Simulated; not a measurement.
System: Mg.

```yaml
crystal:
  lattice:
    - [2.19937, -2.19937, 0.00000]
    - [2.19937, 2.19937, 0.00000]
    - [0.00000, 0.00000, 4.48851]
  atoms:
    - { symbol: Mg, position: [0.00000, 0.00000, 0.00000] }
    - { symbol: Mg, position: [0.50000, 0.50000, 0.50000] }
```

Space group I4/mmm; a structure from a database of computed crystals, not necessarily the ambient phase; changed on purpose from its base cell (equal xx and yy strain of -2 %, PAW files).

Level of theory: DFT, LDA, PAW with the program's default frozen-core files, scalar-relativistic.

Q: Predict the valence pseudo-density and electron localisation function between the atoms.

A: Mg–Mg (3.11 Å): the density is about 0.11 e/Å³ at the midpoint; the ELF reaches about 0.55 near the midpoint.

Q: Metal or insulator at this level of theory?

A: It has no gap at the Fermi level at this level of theory.

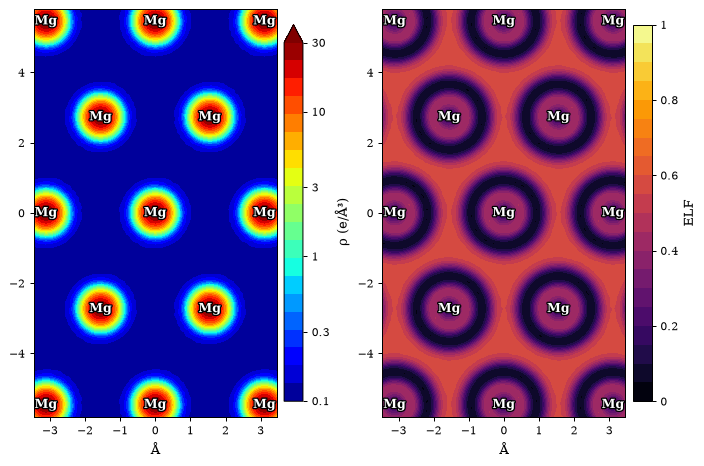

Computed valence pseudo-density and electron localisation function on the (101̄) plane of the conventional cell, in this order. 

Core electrons are frozen (PAW), and the valence fields are smoothed inside the atomic spheres.

The run behind this took 4.5 s of wall time on one thread of Arm Neoverse V2, with a peak memory of 0.34 GiB. Command: `dft run input.yaml --threads 1 --pin off --max-ram 3072MiB --backend cpu --events-out ev --progress --plain --runs-dir out`. The host was shared, and the program was a development build.
